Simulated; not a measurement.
System: Hf, space group Im-3m (No. 229).

Starting cell:
```yaml
crystal:
  lattice:
    - [-1.80500, 1.80500, 1.80500]
    - [1.80500, -1.80500, 1.80500]
    - [1.80500, 1.80500, -1.80500]
  atoms:
    - { symbol: Hf, position: [0.00000, 0.00000, 0.00000] }
```

How it was computed, with an electronic-structure code: biaxial strain in the xy plane and strain along z of a crystal, fractional coordinates fixed, by plane-wave density functional theory with PAW datasets, free energies less that of the undisturbed cell. Level: r2SCAN, no spin polarisation.

| setting | value |
| --- | --- |
| wave cutoff | 500 eV |
| k mesh | 18×18×18 |
| occupations | Gaussian |
| smearing width | 0.15 eV |
| k shift | (0, 0, 0) (mesh steps) |
| start | as given |

Predict the map of the energy change over strain zz and strain xx = yy. The grid: strain zz −0.03, −0.015, 0, 0.015, 0.03 ; strain xx = yy −0.03, −0.015, 0, 0.015, 0.03.

At the origin a neighbouring grid point lies 23 meV/atom lower, so the given structure isn't at the minimum of this landscape. The energy change is least, −28 meV/atom, at strain zz of 0.03 and strain xx = yy of −0.03 (and at symmetry-related or equal points), and largest, 120 meV/atom, at strain zz of 0.03 and strain xx = yy of 0.03.

Energy change (meV/atom); rows strain xx = yy, columns strain zz:
```
        -0.03  -0.015    0  0.015  0.03
 -0.03    -17     -22  -26    -28   -28
-0.015    -24     -23  -19    -13    -6
     0    -21     -11    0     13    26
 0.015     -7      10   29     48    69
  0.03     16      40   66     92   120
```

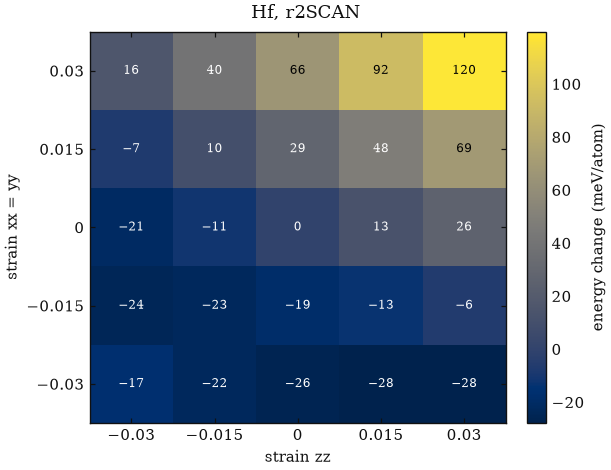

Note: reference crystal is not relaxed.

Run times: 24 of the runs behind this (r2SCAN single point) needed 7.2 to 26 s of wall time each (median 19 s), on one thread of Arm Neoverse V1 or Arm Neoverse V2. Launch command: `dft run input.yaml --threads 1 --pin off --max-ram 2560MiB --backend cpu --events-out ev --progress --plain --runs-dir out`. The hosts were shared, so the times are rough. The program was a development build.
